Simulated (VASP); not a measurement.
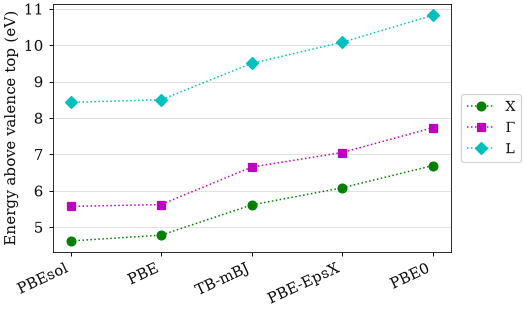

Lowest conduction level at each named k point, counted from the valence-band top at Γ, by several methods on one cell of diamond-type C, space group Fd-3m (No. 227), 2 atoms in the primitive cell; cubic a = 3.555 Å. All runs are without spin-orbit coupling and carry no moments. The cell is at 7 GPa in PBE. The smallest gap lies off these points.

**Does PBE-EpsX shift these levels rigidly from PBE?**

The shifts are +1.30 eV at X, +1.43 eV at Γ and +1.58 eV at L: a spread of 0.28 eV on a mean of 1.44 eV, so one shift describes them only roughly.

**How do the methods rank at X?**

From low to high: PBEsol 4.62, PBE 4.78, TB-mBJ 5.61, PBE-EpsX 6.08, PBE0 6.69 eV.

**Do the methods agree on which of these conduction levels is lowest?**

Yes: all put it at X.

```
  method  program  X (eV)  Γ (eV)  L (eV)
  PBEsol     VASP    4.62    5.57    8.43
     PBE     VASP    4.78    5.62    8.50
  TB-mBJ     VASP    5.61    6.65    9.50
PBE-EpsX     VASP    6.08    7.05   10.08
    PBE0     VASP    6.69    7.73   10.82
```

Settings. PBEsol: VASP PAW PBE potentials, release 64 (C), 14×14×14 k mesh, 600 eV cutoff, Gaussian smearing of 0.03 eV (VASP 6.6.1). PBE: VASP PAW PBE potentials, release 64 (C), 14×14×14 k mesh, 520 eV cutoff, Gaussian smearing of 0.03 eV (VASP). TB-mBJ: VASP PAW PBE potentials, release 64 (C), 14×14×14 k mesh, 520 eV cutoff, Gaussian smearing of 0.03 eV (VASP 6.6.1). PBE-EpsX: a hybrid whose share of exact exchange is set to 1/ε∞, VASP PAW PBE potentials, release 64 (C), 8×8×8 k mesh, 520 eV cutoff, Gaussian smearing of 0.03 eV (VASP 6.6.1). PBE0: VASP PAW PBE potentials, release 64 (C), 8×8×8 k mesh, 520 eV cutoff, Gaussian smearing of 0.03 eV (VASP 6.6.1).

These are five of the 8 methods that were run on this cell. PBEsol, TB-mBJ, PBE-EpsX and PBE0: the PAW data sets were made with another functional. PBE, TB-mBJ, PBE-EpsX and PBE0: at ambient pressure diamond is metastable; the stable form of carbon is graphite. The cell was derived from a database entry in an earlier step, so it needn't be the measured one. LDA, GGA and most meta-GGA functionals understate gaps. PBEsol: at ambient pressure diamond is metastable; the stable form of carbon is graphite. TB-mBJ: this is a model potential built to give gaps, with no total energy. PBE-EpsX: the k mesh is thin for exact exchange. Over all k points computed the smallest gap is 4.03 eV in PBEsol, 4.15 eV in PBE, 4.97 eV in TB-mBJ, 5.45 eV in PBE-EpsX and 6.05 eV in PBE0.

Wall times with 2 atoms in the input: PBEsol cell relaxation, 8 s on one MPI rank; PBE band structure, 8.9 s on one MPI rank; TB-mBJ band structure, 25 s on one MPI rank; PBE0 band structure, 71 s on 4 MPI ranks; PBE-EpsX band structure, 82 s on 4 MPI ranks. They ran on Intel Xeon 6975P-C (Granite Rapids) or Intel Xeon Platinum 8488C (Sapphire Rapids). Launch command of the longest: `mpirun -np 4 vasp_std > vasp.out`. This isn't a like-for-like benchmark. The hosts were shared, so the times are rough.
